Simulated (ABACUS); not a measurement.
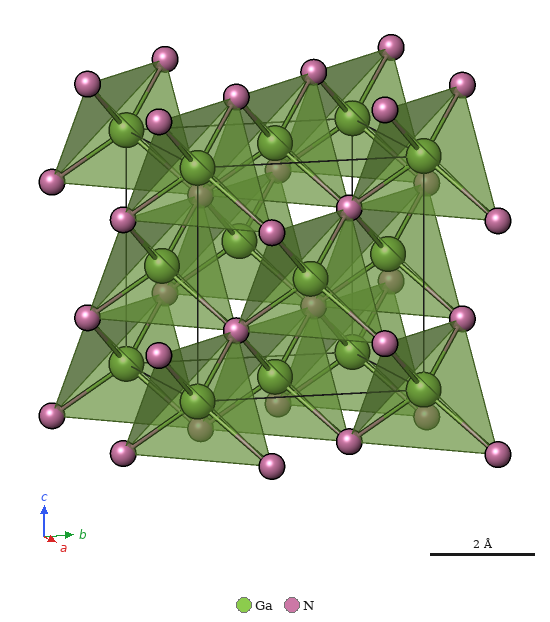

Fig. 1: The structure as given in the input (polyhedral view of the cell 4 times as large as that of the calculation, set on its symmetry axes, seen slightly off an axis; polyhedra are completed across the faces of the cell).

## GaN: single-point calculation at one volume of an equation of state (part 1 of 2)

System: GaN (2 atoms in the cell).
Method: Kohn-Sham DFT of a periodic cell, PBE, PseudoDojo NC SR 0.4.1 PBE standard, no spin polarisation (ABACUS 3.10.1).

The structure derives from a Materials Project entry. It belongs to a series of runs on one base structure; here: volume scaled by 1.04.

Input file
```
INPUT_PARAMETERS
suffix              GaN
calculation         scf
basis_type          lcao
pseudo_dir          ./
orbital_dir         ./
symmetry            1
dft_functional      pbe
ecutwfc             100
pseudo_rcut         10
nspin               1
nbands              13
ks_solver           genelpa
smearing_method     fd
smearing_sigma      0.00367493
scf_thr             1e-07
scf_nmax            100
mixing_type         broyden
mixing_beta         0.7
cal_force           1
cal_stress          1
out_mul             1
```

File STRU
```
ATOMIC_SPECIES
Ga 69.7230 Ga.upf
N 14.0070 N.upf

NUMERICAL_ORBITAL
Ga_confined-atom_8au_2s2p2d.orb
N_confined-atom_6au_2s2p1d.orb

LATTICE_CONSTANT
1.8897261246

LATTICE_VECTORS
0.0000000000 2.2831553320 2.2831553320
2.2831553320 0.0000000000 2.2831553320
2.2831553320 2.2831553320 0.0000000000

ATOMIC_POSITIONS
Direct

Ga
0.0
1
0.0000000000 0.0000000000 0.0000000000 1 1 1

N
0.0
1
0.2500000000 0.2500000000 0.2500000000 1 1 1
```

File KPT
```
K_POINTS
0
Gamma
10 10 10 0 0 0
```

Run as:
```bash
OMP_NUM_THREADS=1 mpirun -np 4 abacus > log
```

What the program printed
```
ABACUS v3.10.1

               Atomic-orbital Based Ab-initio Computation at UStc

 ------------------------------------------------------------------------------------

 READING GENERAL INFORMATION
                           global_out_dir = OUT.GaN/
                           global_in_card = INPUT
                               pseudo_dir = ./
                              orbital_dir = ./
                                    DSIZE = 4
                                    GSIZE = 1

 READING UNITCELL INFORMATION
                                    ntype = 2
                  lattice constant (Bohr) = 1.88973
              lattice constant (Angstrom) = 1

 READING ATOM TYPE 1
                               atom label = Ga
                      L=0, number of zeta = 2
                      L=1, number of zeta = 2
                      L=2, number of zeta = 2
             number of atom for this type = 1

 READING ATOM TYPE 2
                               atom label = N
                      L=0, number of zeta = 2
                      L=1, number of zeta = 2
                      L=2, number of zeta = 1
             number of atom for this type = 1

                        TOTAL ATOM NUMBER = 2
DIRECT COORDINATES
    atom                   x                   y                   z     mag                  vx                  vy                  vz
taud_Ga1            0.0000000000        0.0000000000        0.0000000000  0.0000        0.0000000000        0.0000000000        0.0000000000
taud_N1            0.2500000000        0.2500000000        0.2500000000  0.0000        0.0000000000        0.0000000000        0.0000000000

                          Volume (Bohr^3) = 160.632
                             Volume (A^3) = 23.8032

 Lattice vectors: (Cartesian coordinate: in unit of a_0)
                   +0            +2.28316            +2.28316
             +2.28316                  +0            +2.28316
             +2.28316            +2.28316                  +0
 Reciprocal vectors: (Cartesian coordinate: in unit of 2 pi/a_0)
            -0.218995           +0.218995           +0.218995
            +0.218995           -0.218995           +0.218995
            +0.218995           +0.218995           -0.218995
 The esolver type has been set to : ksdft_lcao

                PAO radial cut off (Bohr) = 10

 Read in pseudopotential file is Ga.upf
                     pseudopotential type = NC
          exchange-correlation functional = PBE
                 nonlocal core correction = 1
                        valence electrons = 13
                                     lmax = 2
                           number of zeta = 3
                     number of projectors = 6
                           L of projector = 0
                           L of projector = 0
                           L of projector = 1
                           L of projector = 1
                           L of projector = 2
                           L of projector = 2
                PAO radial cut off (Bohr) = 10

 Read in pseudopotential file is N.upf
                     pseudopotential type = NC
          exchange-correlation functional = PBE
                 nonlocal core correction = 1
                        valence electrons = 5
                                     lmax = 1
                           number of zeta = 2
                     number of projectors = 4
                           L of projector = 0
                           L of projector = 0
                           L of projector = 1
                           L of projector = 1
     initial pseudo atomic orbital number = 13

 SETUP THE ELECTRONS NUMBER
            electron number of element Ga = 13
      total electron number of element Ga = 13
             electron number of element N = 5
       total electron number of element N = 5
            AUTOSET number of electrons:  = 18
                           occupied bands = 9
                                   NLOCAL = 31
                                   NBANDS = 13
                                   NBANDS = 13
                                   NLOCAL = 31

%%%%%%%%%%%%%%%%%%%%%%%%%%%%%%%%%%%%%%%%%%%%%%%%%%%%%%%%%%%%%%%%%%%%%%%%%%%%%%%%%%%%%%%%%%%%%%%%%%%%%%%%%%
 Warning: the number of valence electrons in pseudopotential > 3 for Ga: [Ar] 3d10 4s2 4p1
 Pseudopotentials with additional electrons can yield (more) accurate outcomes, but may be less efficient.
 If you're confident that your chosen pseudopotential is appropriate, you can safely ignore this warning.
%%%%%%%%%%%%%%%%%%%%%%%%%%%%%%%%%%%%%%%%%%%%%%%%%%%%%%%%%%%%%%%%%%%%%%%%%%%%%%%%%%%%%%%%%%%%%%%%%%%%%%%%%%

 SETUP THE PLANE WAVE BASIS
 energy cutoff for charge/potential (unit:Ry) = 400
            fft grid for charge/potential = [ 40, 40, 40 ]
                        fft grid division = [ 5, 5, 5 ]
        big fft grid for charge/potential = [ 8, 8, 8 ]
                                     nbxx = 128
                                     nrxx = 16000

 SETUP PLANE WAVES FOR CHARGE/POTENTIAL
                    number of plane waves = 21595
                         number of sticks = 1027

 PARALLEL PW FOR CHARGE/POTENTIAL
     PROC   COLUMNS(POT)             PW
        1            257           5400
        2            256           5397
        3            257           5399
        4            257           5399
 --------------- sum -------------------
        4           1027          21595
                            number of |g| = 252
                                  max |g| = 35.8732
                                  min |g| = 0.143877

----------- Double Check Mixing Parameters Begin ------------
mixing_type: broyden
mixing_beta: 0.7
mixing_gg0: 1
mixing_gg0_min: 0.1
mixing_ndim: 8
----------- Double Check Mixing Parameters End ------------

 LATTICE VECTORS: (CARTESIAN COORDINATE: IN UNIT OF A0)
                   +0            +2.28316            +2.28316
             +2.28316                  +0            +2.28316
             +2.28316            +2.28316                  +0
                       right hand lattice = 1
                                   NORM_A = 3.22887
                                   NORM_B = 3.22887
                                   NORM_C = 3.22887
                           ALPHA (DEGREE) = 60
                           BETA  (DEGREE) = 60
                           GAMMA (DEGREE) = 60

 The lattice vectors have been changed (STRU_SIMPLE.cif)

(for optimal symmetric configuration:)
                             BRAVAIS TYPE = 3
                     BRAVAIS LATTICE NAME = 03. Cubic F (face-centered)
                                    ibrav = 3
                                    IBRAV = 3
                                  BRAVAIS = FACE CENTERED CUBIC
                       LATTICE CONSTANT A = 4.56631
Original cell was already a primitive cell.
                        ROTATION MATRICES = 48
              PURE POINT GROUP OPERATIONS = 24
                   SPACE GROUP OPERATIONS = 24
                                       C2 = 3
                                       C3 = 8
                                       C4 = 0
                                       C6 = 0
                                       S1 = 6
                                       S3 = 0
                                       S4 = 6
                                       S6 = 0
                              POINT GROUP = T_d
                                       C2 = 3
                                       C3 = 8
                                       C4 = 0
                                       C6 = 0
                                       S1 = 6
                                       S3 = 0
                                       S4 = 6
                                       S6 = 0
               POINT GROUP IN SPACE GROUP = T_d

 SETUP K-POINTS
                                    nspin = 1
                   Input type of k points = Monkhorst-Pack(Gamma)
                                   nkstot = 1000
                       right hand lattice = 1
(for reciprocal lattice: )
                             BRAVAIS TYPE = 2
                     BRAVAIS LATTICE NAME = 02. Cubic I (body-centered)
                                    ibrav = 2
                       right hand lattice = 1
(for k-lattice: )
                             BRAVAIS TYPE = 2
                     BRAVAIS LATTICE NAME = 02. Cubic I (body-centered)
                                    ibrav = 2
                       right hand lattice = 1
                        ROTATION MATRICES = 48
                               nkstot_ibz = 47
K-POINTS REDUCTION ACCORDING TO SYMMETRY
     IBZ    DIRECT_X    DIRECT_Y    DIRECT_Z  WEIGHT  ibz2bz
       1  0.00000000  0.00000000  0.00000000  0.0010       0
       2  0.10000000  0.10000000  0.10000000  0.0080       1
       3  0.20000000  0.20000000  0.20000000  0.0080       2
       4  0.30000000  0.30000000  0.30000000  0.0080       3
       5  0.40000000  0.40000000  0.40000000  0.0080       4
       6  0.50000000  0.50000000  0.50000000  0.0040       5
       7  0.10000000  0.10000000  0.00000000  0.0060      11
       8  0.20000000  0.20000000  0.10000000  0.0240      12
       9  0.30000000  0.30000000  0.20000000  0.0240      13
      10  0.40000000  0.40000000  0.30000000  0.0240      14
      11  0.50000000  0.50000000  0.40000000  0.0240      15
      12  0.50000000  0.40000000  0.40000000  0.0240      16
      13  0.40000000  0.30000000  0.30000000  0.0240      17
      14  0.30000000  0.20000000  0.20000000  0.0240      18
      15  0.10000000  0.10000000  0.20000000  0.0120      19
      16  0.20000000  0.20000000  0.00000000  0.0060      22
      17  0.30000000  0.30000000  0.10000000  0.0240      23
      18  0.40000000  0.40000000  0.20000000  0.0240      24
      19  0.50000000  0.50000000  0.30000000  0.0240      25
      20 -0.40000000  0.40000000  0.40000000  0.0240      26
      21  0.50000000  0.30000000  0.30000000  0.0240      27
      22  0.40000000  0.20000000  0.20000000  0.0120      28
      23  0.30000000  0.30000000  0.00000000  0.0060      33
      24  0.40000000  0.40000000  0.10000000  0.0240      34
      25  0.50000000  0.50000000  0.20000000  0.0240      35
      26 -0.30000000  0.40000000  0.40000000  0.0240      36
      27 -0.40000000  0.30000000  0.30000000  0.0120      37
      28  0.40000000  0.40000000  0.00000000  0.0060      44
      29  0.50000000  0.50000000  0.10000000  0.0240      45
      30 -0.20000000  0.40000000  0.40000000  0.0120      46
[... 17 further k points ...]

                               nkstot now = 47
[... K-POINTS DIRECT COORDINATES: 47 rows ...]

           k-point number in this process = 47
       minimum distributed K point number = 47
[... stars of the k points ...]

[... K-POINTS CARTESIAN COORDINATES: 47 rows ...]

[... K-POINTS DIRECT COORDINATES: 47 rows ...]

 SETUP PLANE WAVES FOR WAVE FUNCTIONS
     energy cutoff for wavefunc (unit:Ry) = 100
              fft grid for wave functions = [ 40, 40, 40 ]
                    number of plane waves = 3695
                         number of sticks = 313

 PARALLEL PW FOR WAVE FUNCTIONS
     PROC   COLUMNS(POT)             PW
        1             78            923
        2             78            923
        3             78            924
        4             79            925
 --------------- sum -------------------
        4            313           3695

 SET NONLOCAL PSEUDOPOTENTIAL PROJECTORS
 SET NONLOCAL PSEUDOPOTENTIAL PROJECTORS
 max number of nonlocal projetors among all species is 6

 -------------------------------------------
 SELF-CONSISTENT
 -------------------------------------------

 SETUP SEARCHING RADIUS FOR PROGRAM TO SEARCH ADJACENT ATOMS
                  longest orb rcut (Bohr) = 8
   longest nonlocal projector rcut (Bohr) = 1.94
                     search radius (Bohr) = 19.9
              searching radius is (Bohr)) = 19.9
         searching radius unit is (Bohr)) = 1.89
                         PeriodicBoundary = 1
                        Radius(unit:lat0) = 10.5
                                   glayer = [ 5, 5, 5 ]
                             glayer_minus = [ 4, 4, 4 ]

Find the coordinate range of the input atom(unit:lat0).
                                  min_tau = [ -18.3, -18.3, -18.3 ]
                                  max_tau = [ 19.4, 19.4, 19.4 ]
                                BoxNumber = [ 9, 9, 9 ]

 SETUP EXTENDED REAL SPACE GRID FOR GRID INTEGRATION
                          real space grid = [ 40, 40, 40 ]
                 big cell numbers in grid = [ 8, 8, 8 ]
             meshcell numbers in big cell = [ 5, 5, 5 ]
                        extended fft grid = [ 13, 13, 13 ]
                dimension of extened grid = [ 35, 35, 35 ]
                            UnitCellTotal = 125
              Atom number in sub-FFT-grid = 2
    Local orbitals number in sub-FFT-grid = 31
                                ParaV.nnr = 21484
                                 init_chg = atomic

 LCAO ALGORITHM --------------- ION=   1  ELEC=   1--------------------------------

 Density error is 0.118797192297
----------------------------------------------------------
     Energy           Rydberg                 eV
----------------------------------------------------------
 E_KohnSham     -173.5198926947      -2360.8592569960
 E_Harris       -173.7424849914      -2363.8877805623
 E_Fermi        0.7021588768         9.5533616262
----------------------------------------------------------

 LCAO ALGORITHM --------------- ION=   1  ELEC=   2--------------------------------

 Density error is 0.0824675853876
----------------------------------------------------------
     Energy           Rydberg                 eV
```
